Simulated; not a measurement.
Input file:

```
crystal:
  lattice:
    - [4.0242581516, 0.0, 0.0]
    - [-2.0121290758, 3.4851097906, 0.0]
    - [0.0, 0.0, 4.9708130084]
  atoms:
    - { symbol: Al, position: [0.3333333333, 0.6666666667, 0.1931627627] }
    - { symbol: Al, position: [0.6666666667, 0.3333333333, 0.8068372373] }
    - { symbol: Ni, position: [0.3333333333, 0.6666666667, 0.6890654136] }
    - { symbol: Ni, position: [0.6666666667, 0.3333333333, 0.3109345864] }
    - { symbol: Ni, position: [0.0, 0.0, 0.5] }
    - { symbol: Ni, position: [0.0, 0.0, 0.0] }
basis:
  ecutwfc: 420
kpoints:
  mp_grid: { grid: [12, 12, 8] }
  band_path:
    path:
      - [[0.0, 0.0, 0.0], [0.5, 0.0, 0.0], [0.33333333, 0.33333333, 0.0], [0.0, 0.0, 0.0], [0.0, 0.0, 0.5], [0.5, 0.0, 0.5], [0.33333333, 0.33333333, 0.5], [0.0, 0.0, 0.5]]
      - [[0.5, 0.0, 0.5], [0.5, 0.0, 0.0]]
      - [[0.33333333, 0.33333333, 0.5], [0.33333333, 0.33333333, 0.0]]
    npoints: 14
hamiltonian:
  xc: pbesol
scf:
  occupations: { method: gaussian, width: 0.1 }
  n_extra_bands: 15
output:
  forces: true
  stress: true
  eigenvalues: true
  populations: true
  dos: { projected: true, de: 0.02, nscf_kmesh: { grid: [18, 18, 12] } }
  bader: true
  write_density: true
  write_potential: true
  elf: true
  volumetric_format: npy
```

Run with:

```sh
dft run input.yaml --threads 1 --pin off --max-ram 2560MiB --backend cpu --events-out ev --progress --plain --runs-dir out
```

Below, planes, directions and counts refer to the conventional cell (a = 4.02 Å, b = 4.02 Å, c = 4.97 Å, α = 90.00°, β = 90.00°, γ = 120.00°).

Space group P-3m1; a cell that goes back to a database of computed crystals (as listed there, or changed since), not necessarily the ambient phase; computed pressure about −7 GPa in this cell; computed without spin polarisation.

All numbers below come from DFT PBEsol, scalar-relativistic, plane waves, PAW.

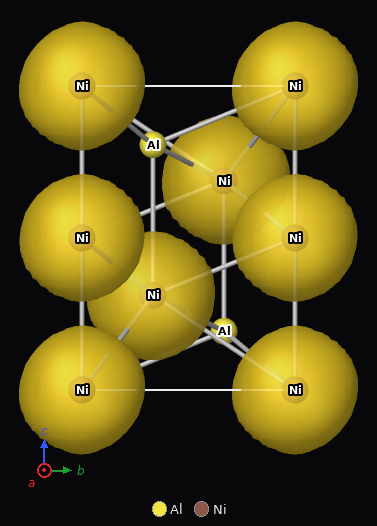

AlNi$_{2}$. Isosurface of the valence pseudo-density at 0.4 e/Å³ (yellow), seen along the a axis. Sticks mark near contacts.

Q: How is the density connected at this value?

A: At this value the density breaks into separate islands; it holds about 85 % of the electrons treated as valence (semicore included). It bridges none of the near contacts. It is pinched off along the shortest Al–Ni (2.40 Å), Ni–Ni (2.49 Å), Al–Ni (2.47 Å) and Al–Ni (2.51 Å) contacts. On the grid the lowest density along these lines, outside the cores, is 0.27 e/Å³ (Al–Ni, 2.40 Å), 0.33 e/Å³ (Ni–Ni, 2.49 Å), 0.24 e/Å³ (Al–Ni, 2.47 Å) and 0.22 e/Å³ (Al–Ni, 2.51 Å).

Cost: the PBEsol single point behind this (6 atoms in its input) took 3.4 min (wall time) on one thread of AMD EPYC (Zen 3), with a peak memory of 1 GiB. The host was shared, so the time is rough. The program was a development build.
